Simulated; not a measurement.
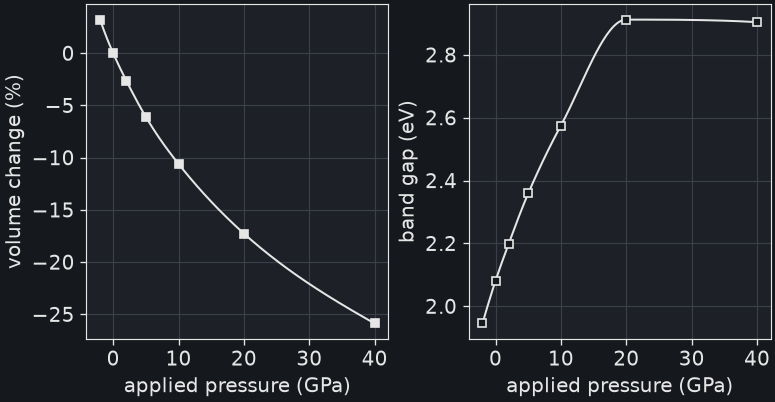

The figure shows the volume change and band gap against applied pressure for ZnS, space group P6_3mc (No. 186).

The given structure:
```xyz
4
Lattice="3.8441 0.0000 0.0000 -1.9220 3.3291 0.0000 0.0000 0.0000 6.3046" Properties=species:S:1:pos:R:3 pbc="T T T"
Zn    0.0000    2.2194    0.0019
Zn    1.9221    1.1097    3.1542
S     0.0000    2.2194    2.3623
S     1.9221    1.1097    5.5146
```

How it was computed, with an electronic-structure code: volume, enthalpy and cell of a crystal along a series of hydrostatic pressures at zero temperature, keeping its symmetry; changes are against the given cell; the k mesh follows the cell and the gap; plane waves with PAW datasets, Γ-centred k mesh. Level: PBE, no spin polarisation.

wave cutoff 420 eV; occupations Gaussian; k mesh at zero pressure 12×12×6; smearing width at zero pressure 0.02 eV.

**What does the volume change do across the range?**

It falls from 3.21 % at applied pressure −2 GPa to −25.88 % at 40 GPa.

**What happens to the gap?**

It stays open and runs from 1.945 eV at applied pressure −2 GPa to 2.904 eV at 40 GPa, with its largest value, 2.912 eV, at 20 GPa.

The computed values:

```json
{"applied pressure (GPa)": "-2", "volume change (%)": "3.21", "band gap (eV)": "1.945"}
{"applied pressure (GPa)": "0", "volume change (%)": "0.00", "band gap (eV)": "2.081"}
{"applied pressure (GPa)": "2", "volume change (%)": "-2.62", "band gap (eV)": "2.198"}
{"applied pressure (GPa)": "5", "volume change (%)": "-6.10", "band gap (eV)": "2.359"}
{"applied pressure (GPa)": "10", "volume change (%)": "-10.60", "band gap (eV)": "2.575"}
{"applied pressure (GPa)": "20", "volume change (%)": "-17.27", "band gap (eV)": "2.912"}
{"applied pressure (GPa)": "40", "volume change (%)": "-25.88", "band gap (eV)": "2.904"}
```

Run times: 7 timed runs behind this (inputs of 4 atoms) took 18 to 37 s of wall time each (median 27 s), on one thread of Arm Neoverse V2 or Intel Xeon 6975P-C (Granite Rapids). Among them: PBE cell relaxation, 35 s. Launch command: `dft run input.yaml --threads 1 --pin off --max-ram 2560MiB --backend cpu --events-out ev --progress --plain --runs-dir out`. The hosts were shared, and the program was a development build.
